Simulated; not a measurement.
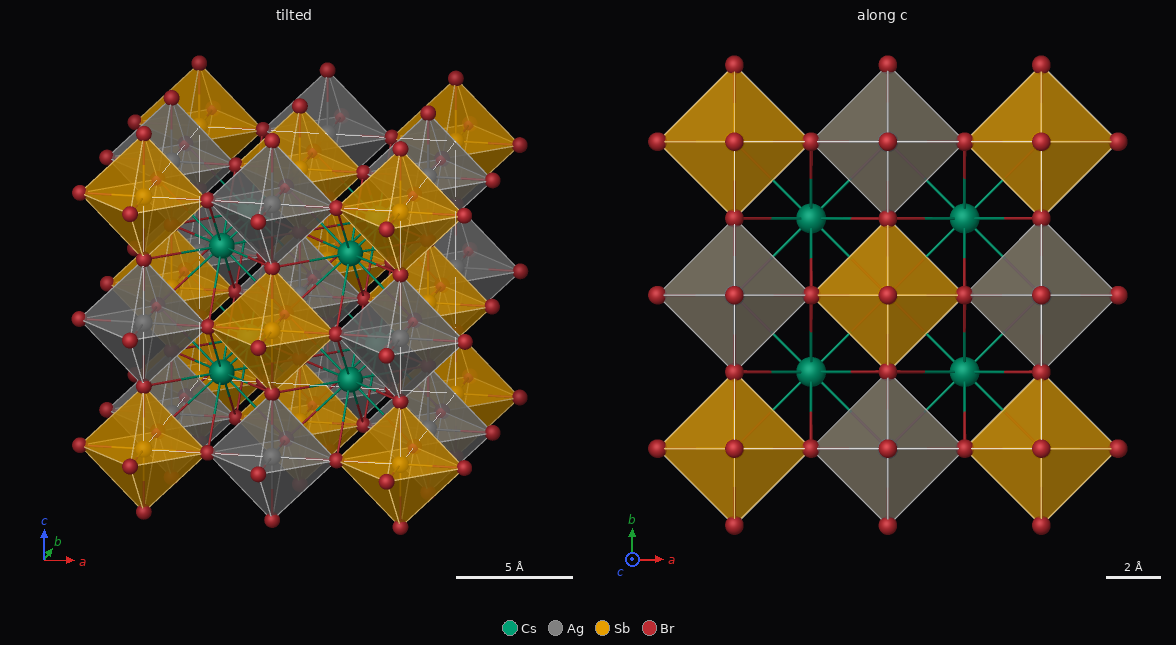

Crystal structure, polyhedral style, seen slightly off an axis and along the c axis. The parallelepiped is the conventional unit cell. Some neighbours outside the box are added.

Cs2AgSbBr6, double perovskite (elpasolite, K₂NaAlF₆ type), space group Fm-3m (No. 225), a = 11.378 Å, b = 11.378 Å, c = 11.378 Å, α = 90.00°, β = 90.00°, γ = 90.00°. It goes back to a structure listed in the Materials Project. Earlier steps of the study may have refined or changed the cell and positions. The program was used for an electronic-structure calculation on it.

This one geometry was computed with an electronic-structure code (DFT, plane waves, PAW) at four levels of theory: LDA, PBE, PBE with spin-orbit coupling and r2SCAN.

Which level gives the highest pressure at this volume, and what does that say about its equilibrium volume?

Highest: PBE (0.0 GPa) and PBE with spin-orbit coupling (0.0 GPa), which points to the largest equilibrium volume. Lowest, with the smallest volume: LDA (-3.0 GPa). Levels within 0.5 GPa of each other can't be told apart.

How does the band gap change with the level of theory?

LDA: a gap of 0.76 eV, indirect; PBE with spin-orbit coupling: a gap of 0.85 eV, indirect; PBE: a gap of 0.89 eV, indirect; r2SCAN: a gap of 1.20 eV, indirect.

Collect the results in a table.

| level | cutoff (eV) | k-mesh of the run's cell | gap (eV) | pressure (GPa) |
| --- | --- | --- | --- | --- |
| LDA | 420 | 4×4×4 | 0.76 | -3.0 |
| PBE | 420 | 4×4×4 | 0.89 | 0.0 |
| PBE with spin-orbit coupling | 420 | 4×4×4 | 0.85 | 0.0 |
| r2SCAN | 500 | 4×4×4 | 1.20 | -0.9 |

Gaps are taken on the k-mesh, the band path or extra points of each run.

Wall-clock times with 10 atoms in the input: LDA single point, 2.6 min; PBE single point, 2.8 min; r2SCAN single point, 3.8 min; PBE single point with spin-orbit coupling, 9 min. They ran on 2 threads of Intel Xeon at 2.5 GHz (Skylake/Cascade Lake). Launch command: `dft run input.yaml --threads 2 --pin off --max-ram 5120MiB --backend cpu --events-out ev --progress --plain --runs-dir out`. This isn't a like-for-like benchmark. The hosts were shared, and the program was a development build.
